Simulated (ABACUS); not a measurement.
# CsBr (Pm-3m) in ABACUS: single point with rSCAN

Aim: the single point of CsBr with rSCAN.

Everything below comes from runs of ABACUS 3.10.1. Logs are shortened: lines on timing, memory, paths and dates and some standing lists are left out, and cuts for length are marked.

### 1 The structure

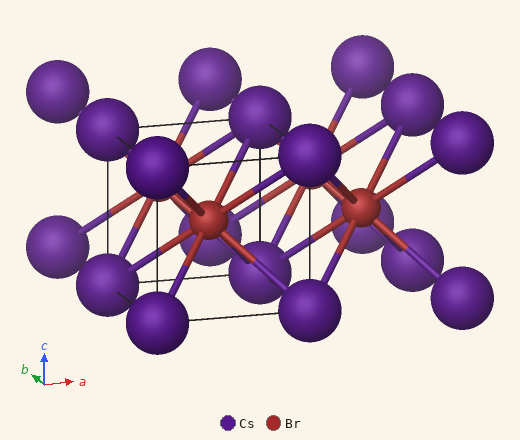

The structure, seen slightly off an axis (caesium purple, bromine red).

The cell comes from a database or a generator and needn't be the stable form of this composition.

### 2 Single point, rSCAN

The input, run_abacus.py:

```python
"""ABACUS run from a structure file: ASE reads it, the script writes STRU, KPT and INPUT."""
import re
import subprocess
import spglib
from ase import Atoms
from ase.io import read
from ase.units import Bohr

atoms = read("CsBr.cif")
cell, frac, numbers = spglib.standardize_cell((atoms.cell[:], atoms.get_scaled_positions(), atoms.numbers), to_primitive=True, symprec=1e-4)
atoms = Atoms(numbers=numbers, cell=cell, scaled_positions=frac, pbc=True)  # the primitive cell
atoms = atoms[(-atoms.numbers).argsort(kind="stable")]  # ABACUS lists atoms element by element
pseudo = {'Cs': 'Cs_ONCV_PBE-1.2.upf', 'Br': 'Br_ONCV_PBE-1.2.upf'}
orbital = {}
magmoms = None
kmesh = [4, 4, 4]
params = {
    'suffix': 'CsBr',
    'calculation': 'scf',
    'basis_type': 'pw',
    'pseudo_dir': './',
    'symmetry': 1,
    'dft_functional': 'MGGA_X_RSCAN+MGGA_C_RSCAN',
    'ecutwfc': 69,
    'pseudo_rcut': 10,
    'nspin': 1,
    'nbands': 18,
    'ks_solver': 'dav',
    'smearing_method': 'fd',
    'smearing_sigma': 0.00367493,
    'scf_thr': 1e-08,
    'scf_nmax': 100,
    'mixing_type': 'broyden',
    'mixing_beta': 0.7,
    'cal_force': 1,
    'cal_stress': 1,
    'mixing_tau': 1,
    'out_chg': 1,
    'kpar': 4,
}

symbols = atoms.get_chemical_symbols()
elements = list(dict.fromkeys(symbols))
lines = ["ATOMIC_SPECIES"] + [f"{e} {atoms.get_masses()[symbols.index(e)]:.4f} {pseudo[e]}" for e in elements]
if orbital:
    lines += ["", "NUMERICAL_ORBITAL"] + [orbital[e] for e in elements]
lines += ["", "LATTICE_CONSTANT", f"{1 / Bohr:.10f}", "", "LATTICE_VECTORS"]
lines += [" ".join(f"{x:.10f}" for x in v) for v in atoms.cell]
lines += ["", "ATOMIC_POSITIONS", "Direct"]
for e in elements:
    lines += ["", e, "0.0", str(symbols.count(e))]
    for i, p in enumerate(atoms.get_scaled_positions(wrap=False)):
        if symbols[i] == e:
            mag = "" if magmoms is None else " mag " + " ".join(str(x) for x in (magmoms[i] if isinstance(magmoms[i], list) else [magmoms[i]]))
            lines.append(" ".join(f"{x:.10f}" for x in p) + " 1 1 1" + mag)
open("STRU", "w").write("\n".join(lines) + "\n")
open("KPT", "w").write("K_POINTS\n0\nGamma\n%d %d %d 0 0 0\n" % tuple(kmesh))
open("INPUT", "w").write("INPUT_PARAMETERS\n" + "".join(f"{k:<20s}{v}\n" for k, v in params.items()))

done = subprocess.run(['mpirun', '-np', '4', 'abacus'])
if done.returncode:
    raise SystemExit(done.returncode)
log = open("OUT.CsBr/running_scf.log").read()
print("final energy (eV):", re.findall(r"FINAL_ETOT_IS (\S+)", log))
```

The input, CsBr.cif:

```cif
data_CsBr
_cell_length_a 4.32562222
_cell_length_b 4.32562222
_cell_length_c 4.32562222
_cell_angle_alpha 90.00000000
_cell_angle_beta 90.00000000
_cell_angle_gamma 90.00000000
_space_group_name_H-M_alt 'Pm-3m'
_space_group_name_Hall '-P 4 2 3'
_space_group_IT_number 221
loop_
_space_group_symop_operation_xyz
'x,y,z'
'-x,-y,-z'
'-y,x,z'
'y,-x,-z'
'-x,-y,z'
'x,y,-z'
'y,-x,z'
'-y,x,-z'
'x,-y,-z'
'-x,y,z'
'-y,-x,-z'
'y,x,z'
'-x,y,-z'
'x,-y,z'
'y,x,-z'
'-y,-x,z'
'z,x,y'
'-z,-x,-y'
'z,-y,x'
'-z,y,-x'
'z,-x,-y'
'-z,x,y'
'z,y,-x'
'-z,-y,x'
'-z,x,-y'
'z,-x,y'
'-z,-y,-x'
'z,y,x'
'-z,-x,y'
'z,x,-y'
'-z,y,x'
'z,-y,-x'
'y,z,x'
'-y,-z,-x'
'x,z,-y'
'-x,-z,y'
'-y,z,-x'
'y,-z,x'
'-x,z,y'
'x,-z,-y'
'-y,-z,x'
'y,z,-x'
'-x,-z,-y'
'x,z,y'
'y,-z,-x'
'-y,z,x'
'x,-z,y'
'-x,z,-y'
loop_
_atom_site_label
_atom_site_type_symbol
_atom_site_symmetry_multiplicity
_atom_site_Wyckoff_symbol
_atom_site_fract_x
_atom_site_fract_y
_atom_site_fract_z
_atom_site_occupancy
Cs1 Cs 1 a 0.0000000000 0.0000000000 0.0000000000 1
Br1 Br 1 b 0.5000000000 0.5000000000 0.5000000000 1
```

Potentials or basis: SG15 ONCV 1.2 PBE, plane waves.

Started as:

```bash
OMP_NUM_THREADS=1 python run_abacus.py > log
```

running log:

```text
ABACUS v3.10.1

               Atomic-orbital Based Ab-initio Computation at UStc

 ------------------------------------------------------------------------------------

 READING GENERAL INFORMATION
                           global_out_dir = OUT.CsBr/
                           global_in_card = INPUT
                               pseudo_dir = ./
                              orbital_dir =
                                    DSIZE = 4
                                    GSIZE = 1

 READING UNITCELL INFORMATION
                                    ntype = 2
                  lattice constant (Bohr) = 1.88973
              lattice constant (Angstrom) = 1

 READING ATOM TYPE 1
                               atom label = Cs
                      L=0, number of zeta = 1
                      L=1, number of zeta = 1
                      L=2, number of zeta = 1
             number of atom for this type = 1

 READING ATOM TYPE 2
                               atom label = Br
                      L=0, number of zeta = 1
                      L=1, number of zeta = 1
                      L=2, number of zeta = 1
             number of atom for this type = 1

                        TOTAL ATOM NUMBER = 2
DIRECT COORDINATES
    atom                   x                   y                   z     mag                  vx                  vy                  vz
taud_Cs1            0.0000000000        0.0000000000        0.0000000000  0.0000        0.0000000000        0.0000000000        0.0000000000
taud_Br1            0.5000000000        0.5000000000        0.5000000000  0.0000        0.0000000000        0.0000000000        0.0000000000

                          Volume (Bohr^3) = 546.188
                             Volume (A^3) = 80.9367

 Lattice vectors: (Cartesian coordinate: in unit of a_0)
             +4.32562                  +0                  +0
                   +0            +4.32562                  +0
                   +0                  +0            +4.32562
 Reciprocal vectors: (Cartesian coordinate: in unit of 2 pi/a_0)
            +0.231181                  -0                  +0
                   -0           +0.231181                  -0
                   +0                  -0           +0.231181
 The esolver type has been set to : ksdft_pw

                PAO radial cut off (Bohr) = 10

 Read in pseudopotential file is Cs_ONCV_PBE-1.2.upf
                     pseudopotential type = NC
          exchange-correlation functional = PBE
                 nonlocal core correction = 0
                        valence electrons = 9
                                     lmax = 2
                           number of zeta = 0
                     number of projectors = 6
                           L of projector = 0
                           L of projector = 0
                           L of projector = 1
                           L of projector = 1
                           L of projector = 2
                           L of projector = 2
 XC functional updated to : MGGA_X_RSCAN+MGGA_C_RSCAN
          exchange-correlation functional = MGGA_X_RSCAN+MGGA_C_RSCAN
                PAO radial cut off (Bohr) = 10

 Read in pseudopotential file is Br_ONCV_PBE-1.2.upf
                     pseudopotential type = NC
          exchange-correlation functional = PBE
                 nonlocal core correction = 0
                        valence electrons = 7
                                     lmax = 2
                           number of zeta = 0
                     number of projectors = 6
                           L of projector = 0
                           L of projector = 0
                           L of projector = 1
                           L of projector = 1
                           L of projector = 2
                           L of projector = 2
 XC functional updated to : MGGA_X_RSCAN+MGGA_C_RSCAN
          exchange-correlation functional = MGGA_X_RSCAN+MGGA_C_RSCAN
     initial pseudo atomic orbital number = 0

 SETUP THE ELECTRONS NUMBER
            electron number of element Cs = 9
      total electron number of element Cs = 9
            electron number of element Br = 7
      total electron number of element Br = 7
            AUTOSET number of electrons:  = 16
                           occupied bands = 8
[... 50 lines left out ...]
 The lattice vectors have been changed (STRU_SIMPLE.cif)

(for optimal symmetric configuration:)
                             BRAVAIS TYPE = 1
                     BRAVAIS LATTICE NAME = 01. Cubic P (simple)
                                    ibrav = 1
                                    IBRAV = 1
                                  BRAVAIS = SIMPLE CUBIC
                       LATTICE CONSTANT A = 4.32562
Original cell was already a primitive cell.
                        ROTATION MATRICES = 48
              PURE POINT GROUP OPERATIONS = 48
                   SPACE GROUP OPERATIONS = 48
                              POINT GROUP = O_h
               POINT GROUP IN SPACE GROUP = O_h

 SETUP K-POINTS
                                    nspin = 1
                   Input type of k points = Monkhorst-Pack(Gamma)
                                   nkstot = 64
                       right hand lattice = 1
(for reciprocal lattice: )
                             BRAVAIS TYPE = 1
                     BRAVAIS LATTICE NAME = 01. Cubic P (simple)
                                    ibrav = 1
                       right hand lattice = 1
(for k-lattice: )
                             BRAVAIS TYPE = 1
                     BRAVAIS LATTICE NAME = 01. Cubic P (simple)
                                    ibrav = 1
                       right hand lattice = 1
                        ROTATION MATRICES = 48
                               nkstot_ibz = 10
K-POINTS REDUCTION ACCORDING TO SYMMETRY
     IBZ    DIRECT_X    DIRECT_Y    DIRECT_Z  WEIGHT  ibz2bz
       1  0.00000000  0.00000000  0.00000000  0.0156       0
       2  0.25000000  0.00000000  0.00000000  0.0938       1
       3  0.50000000  0.00000000  0.00000000  0.0469       2
       4  0.25000000  0.25000000  0.00000000  0.1875       5
       5  0.50000000  0.25000000  0.00000000  0.1875       6
       6  0.50000000  0.50000000  0.00000000  0.0469      10
       7  0.25000000  0.25000000  0.25000000  0.1250      21
       8  0.50000000  0.25000000  0.25000000  0.1875      22
       9  0.50000000  0.50000000  0.25000000  0.0938      26
      10  0.50000000  0.50000000  0.50000000  0.0156      42

                               nkstot now = 10
[... K-POINTS DIRECT COORDINATES: 10 rows ...]

           k-point number in this process = 3
       minimum distributed K point number = 2
[... stars of the k points ...]

[... K-POINTS CARTESIAN COORDINATES: 3 rows ...]

[... K-POINTS DIRECT COORDINATES: 3 rows ...]

 SETUP PLANE WAVES FOR WAVE FUNCTIONS
     energy cutoff for wavefunc (unit:Ry) = 69
              fft grid for wave functions = [ 45, 45, 45 ]
                    number of plane waves = 6031
                         number of sticks = 401

 PARALLEL PW FOR WAVE FUNCTIONS
     PROC   COLUMNS(POT)             PW
        1            401           6031
 --------------- sum -------------------
        1            401           6031

 SETUP NONLOCAL PSEUDOPOTENTIALS IN PLANE WAVE BASIS
 Cs non-local projectors:
 projector 1 L=0
 projector 2 L=0
 projector 3 L=1
 projector 4 L=1
 projector 5 L=2
 projector 6 L=2
 Br non-local projectors:
 projector 1 L=0
 projector 2 L=0
 projector 3 L=1
 projector 4 L=1
 projector 5 L=2
 projector 6 L=2
      TOTAL NUMBER OF NONLOCAL PROJECTORS = 36

 Init Non-Local PseudoPotential table :
 Init Non-Local-Pseudopotential done.

                                     npwx = 5294

 -------------------------------------------
 SELF-CONSISTENT
 -------------------------------------------
                                 init_chg = atomic

 PW ALGORITHM --------------- ION=   1  ELEC=   1--------------------------------

 Density error is 0.185229878864
                          Error Threshold = 0.01
----------------------------------------------------------
     Energy           Rydberg                 eV
----------------------------------------------------------
 E_KohnSham     -67.6734342580       -920.7443091374
 E_Harris       -68.0169306953       -925.4178179278
 E_Fermi        0.3393870389         4.6175975560
----------------------------------------------------------
[... 63 lines left out ...]
 Density error is 1.93562712805e-09
                          Error Threshold = 3.07828173803e-10
----------------------------------------------------------
     Energy           Rydberg                 eV
----------------------------------------------------------
 E_KohnSham     -67.7297770799       -921.5108925558
 E_KS(sigma->0) -67.7297770799       -921.5108925558
 E_Harris       -67.7296745683       -921.5094978144
 E_band         -5.1303213670        -69.8016031629
 E_one_elec     -7.6097378894        -103.5357955826
 E_Hartree      9.1701513008         124.7663092128
 E_xc           -11.8056379565       -160.6239447338
 E_Ewald        -57.4845525347       -782.1174614522
 E_entropy(-TS) 0.0000000000         0.0000000000
 E_descf        0.0000000000         0.0000000000
 E_exx          0.0000000000         0.0000000000
 E_Fermi        0.3312359614         4.5066964572
----------------------------------------------------------

 charge density convergence is achieved
 final etot is -921.51089256 eV
 EFERMI = 4.5066964572 eV

 STATE ENERGY(eV) AND OCCUPATIONS    NSPIN == 1
 1/3 kpoint (Cartesian) = 0.0000 0.0000 0.0000 (5257 pws)
       1       -17.9486      0.0312500
       2       -10.3730      0.0312500
       3       -4.04971      0.0312500
       4       -4.04971      0.0312500
       5       -4.04971      0.0312500
       6        2.51604      0.0312500
[... 39 lines left out ...]
       6        1.24728      0.0937500
[... 10 lines left out ...]
      17        14.0485    1.23796e-84
      18        14.8508        0.00000

------------------------------------------------------------------------------------------
 TOTAL-FORCE (eV/Angstrom)
------------------------------------------------------------------------------------------
                       Cs1         0.0000000000         0.0000000000         0.0000000000
                       Br1         0.0000000000         0.0000000000         0.0000000000
------------------------------------------------------------------------------------------

----------------------------------------------------------------
 TOTAL-STRESS (KBAR)
----------------------------------------------------------------
        -0.6140720487         0.0000000000        -0.0000000000
         0.0000000000        -0.6140720487         0.0000000000
        -0.0000000000         0.0000000000        -0.6140720487
----------------------------------------------------------------
 TOTAL-PRESSURE: -0.614072 KBAR

 --------------------------------------------
 !FINAL_ETOT_IS -921.5108925557833572 eV
 --------------------------------------------
```

Wall time 24 s (4 MPI ranks of AMD EPYC 7R43 (Zen 3), shared host); peak memory 0.44 GiB.

What came out:

| Property | Result |
| --- | --- |
| Free energy | -921.5109 eV |
| Pressure | -0.1 GPa |
| Band gap on the k mesh | 4.96 eV, indirect (least direct gap 4.97 eV) |

Caveat: the potentials were made for another functional, which shifts forces and pressure; spin-orbit coupling is left out, which moves the levels of the heavy elements.
